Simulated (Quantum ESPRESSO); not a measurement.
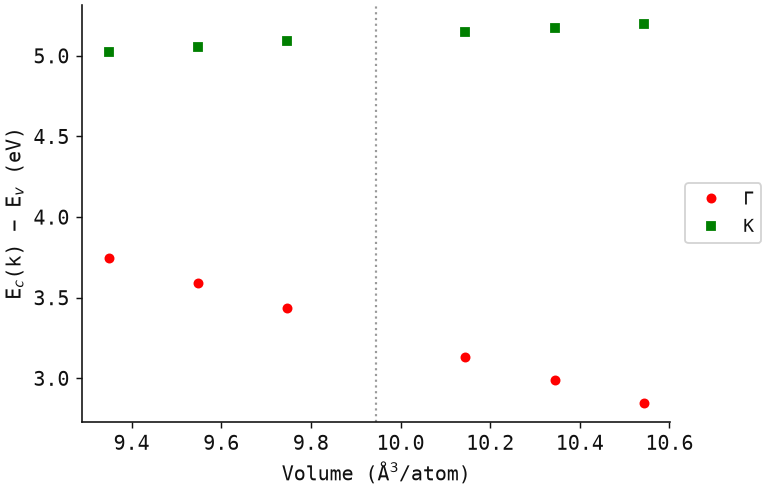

Lowest conduction level at each named k point, counted from the valence-band top at Γ. One run is left out (dotted line).

System: AlN, space group P6_3/mmc, 4 atoms in the cell. The cell is scaled at fixed shape and fractional positions. At 9.95 Å³/atom, a = 3.312 Å, c = 4.188 Å (hexagonal axes). Quantum ESPRESSO; LDA, GBRV 1.5 LDA, no spin polarisation, no spin-orbit coupling, 9×9×7 k mesh, 612 eV cutoff, Fermi-Dirac smearing of 0.05 eV.

```csv
volume,Γ (eV),K (eV),pressure (GPa)
9.35 Å³/atom,3.74,5.02,6.0
9.55 Å³/atom,3.59,5.06,1.0
9.75 Å³/atom,3.43,5.09,−3.6
10.14 Å³/atom,3.13,5.15,−11.4
10.34 Å³/atom,2.99,5.17,−14.8
10.54 Å³/atom,2.85,5.20,−17.8
```

What does the missing run, at 9.95 Å³/atom, give?

Fits through the other points against the logarithm of the volume give 3.28 eV at Γ and 5.12 eV at K (straight lines). The run itself gives 3.28 and 5.12 eV, within 0.01 eV of the estimates.

Which of these conduction levels is lowest, and does that change?

The lowest is the one at Γ, over the whole range, so among these points the gap stays direct.

LDA, GGA and most meta-GGA functionals understate gaps. The usual form of AlN is wurtzite. A mesh with an odd division misses points of the zone boundary, where a smaller gap can lie.

Run times: 7 timed runs behind this (LDA single point; inputs of 4 atoms) needed 5.6 to 6 s of wall time each (median 5.8 s), on 2 MPI ranks of Intel Xeon 6975P-C (Granite Rapids). Launch command: `OMP_NUM_THREADS=1 mpirun -n 2 pw.x -nk 2 -in pw.in > pw.out`. The hosts were shared, so the times are rough. Quantum ESPRESSO was version 7.5.
